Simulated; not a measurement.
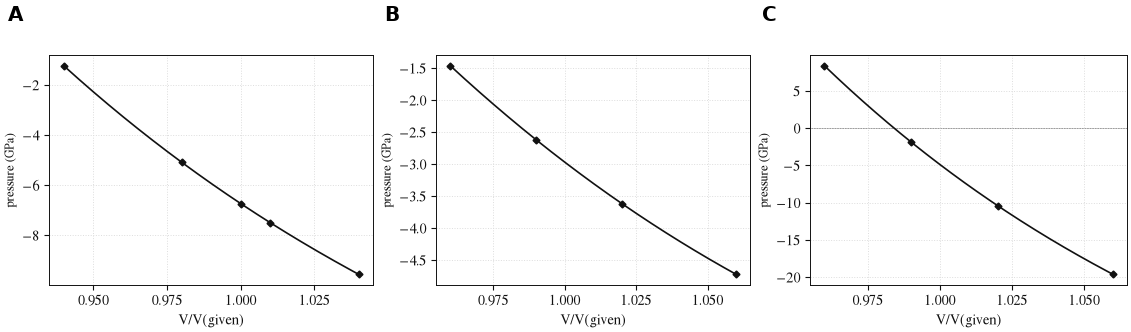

Each panel shows the pressure against V/V(given) for one of these solids: Li₂S, Fm-3m (No. 225), 15.5 Å³/atom; LuH₂, Fm-3m (No. 225), 10.6 Å³/atom; PIr₂, Fm-3m (No. 225), 14.1 Å³/atom.

Method: periodic Kohn-Sham DFT of a crystal at fixed atoms, scaled to the stated factor times the given cell; pressure positive in compression, energy less spherical unpolarised free atoms. Level: LDA.

### Match the panels to the solids.

A is LuH₂ (pressure from −9.555 GPa to −1.229 GPa); B is Li₂S (pressure from −4.721 GPa to −1.460 GPa); C is PIr₂ (pressure from −19.6 GPa to 8.4 GPa).

For Li₂S, limits of the calculation: the volumes run don't bracket the minimum of the energy, so any equilibrium value is extrapolated.

For LuH₂, limits of the calculation: PAW files made with PBE; no spin-orbit coupling on heavy atoms; the volumes run don't bracket the minimum of the energy, so any equilibrium value is extrapolated.

For PIr₂, limits of the calculation: PAW files made with PBE; no spin-orbit coupling on heavy atoms.

Run times: 13 timed runs behind this (inputs of 3 atoms) took 2.5 to 22 s of wall time each (median 2.7 s), on one thread of Arm Neoverse V1 or Intel Xeon 6975P-C (Granite Rapids). The hosts were shared with other jobs. The program was a development build.
